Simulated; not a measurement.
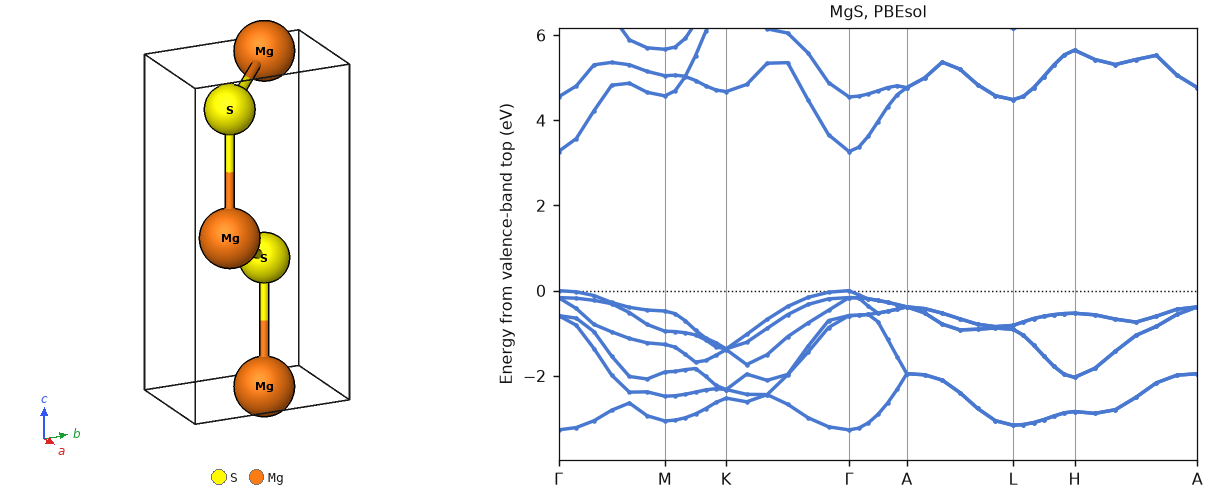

Band structure, beside the structure. Energies are counted from the top of the valence band. The path runs straight from each named point to the next. The path has few k points, so lines between them are rough.

The input:

```yaml
crystal:
  lattice:
    - [4.0346224068, 0.0, 0.0]
    - [-2.0173112034, 3.494085499, 0.0]
    - [0.0, 0.0, 6.43229418]
  atoms:
    - { symbol: S, position: [0.6666666667, 0.3333333333, 0.87924415] }
    - { symbol: S, position: [0.3333333333, 0.6666666667, 0.37924415] }
    - { symbol: Mg, position: [0.3333333333, 0.6666666667, 0.99575485] }
    - { symbol: Mg, position: [0.6666666667, 0.3333333333, 0.49575485] }
kpoints:
  mp_grid: { grid: [8, 8, 4] }
  band_path:
    path:
      - [0.0, 0.0, 0.0]
      - [0.5, 0.0, 0.0]
      - [0.3333333333, 0.3333333333, 0.0]
      - [0.0, 0.0, 0.0]
      - [0.0, 0.0, 0.5]
      - [0.5, 0.0, 0.5]
      - [0.3333333333, 0.3333333333, 0.5]
      - [0.0, 0.0, 0.5]
    npoints: 6
scf:
  occupations: { method: fermi_dirac, width: 0.05 }
hamiltonian:
  xc: pbesol
  pseudopotentials: { kind: all_electron, lapw: { basis_error: 0.002 } }
output:
  forces: true
  stress: true
  eigenvalues: true
```

System: wurtzite MgS, space group P6_3mc (No. 186), 4 atoms in the cell.

Computed with an electronic-structure code: PBEsol, all-electron LAPW, no spin polarisation, no spin-orbit coupling, 8×8×4 k mesh.

> What does the band structure say about the gap?

A wide-gap semiconductor or insulator. The gap along this path is 3.27 eV and direct: both edges lie at Γ.

> How much do the top valence band and the lowest conduction band disperse along the path?

The top valence band spans 1.4 eV and the lowest conduction band 2.4 eV.

> What are the direct gaps at H, Γ and M?

The direct gaps are 6.18 eV at H, 3.27 eV at Γ and 5.05 eV at M.

LDA, GGA and most meta-GGA functionals understate gaps. The usual form of MgS is rocksalt.

Timing: a run of the PBEsol band structure behind this (4 atoms in its input) took 14 s on 2 threads of Arm Neoverse V1, with a peak memory of 0.3 GiB. Command: `dft run input.yaml --threads 2 --pin off --max-ram 8192MiB --backend cpu --events-out ev --progress --plain --runs-dir out`. The host was shared, and the program was a development build.
